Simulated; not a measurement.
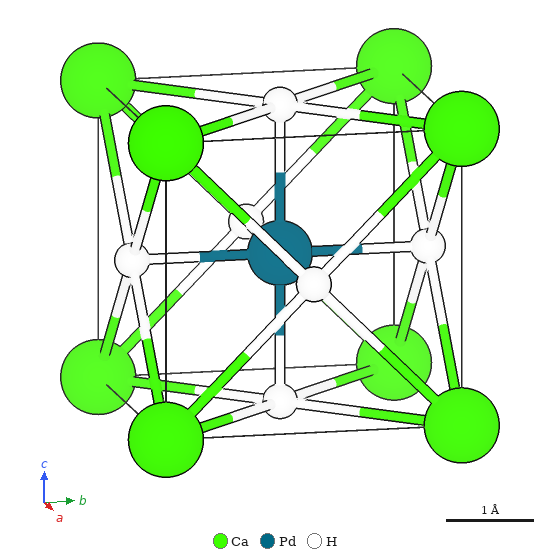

A ball-and-stick rendering, viewed slightly off an axis. The parallelepiped is the conventional unit cell.

Bonding distances used: Ca–H up to 2.79 Å, H–Pd up to 2.21 Å (cut-off distances).

Work out the formula from the picture.

CaH3Pd. The cell holds 1 Ca, 3 H, 1 Pd, counting shared atoms by their share.

What are the crystal system and the lattice centring?

Primitive cubic.

Give the space group.

Pm-3m (No. 221), with Ca on 1a, Pd on 1b and H on 3c.

What is the name of this structure type?

Cubic perovskite.

Which atoms are bonded to Pd?

Six H in an octahedral arrangement at about 1.8 Å.

Does the bonding give isolated units, chains, sheets or a framework?

The bonds build a three-dimensional framework.

The model was built from a structure based on an entry of the Materials Project. Earlier steps of the study may have refined or changed the cell and positions. The program was used for an electronic-structure calculation on it.

At this level of theory the cell isn't at rest (compressed, at 22 GPa), so its distances can differ from those at equilibrium, the more so the softer the solid.

Timing: the r2SCAN single point behind this (5 atoms in its input) needed 1.7 s on 2 threads of Intel Xeon Platinum 8488C (Sapphire Rapids), with a peak memory of 0.44 GiB. The command was `dft run input.yaml --threads 2 --pin off --max-ram 5120MiB --backend cpu --events-out ev --progress --plain --runs-dir out`. The host was shared, so the time is rough. The program was a development build.
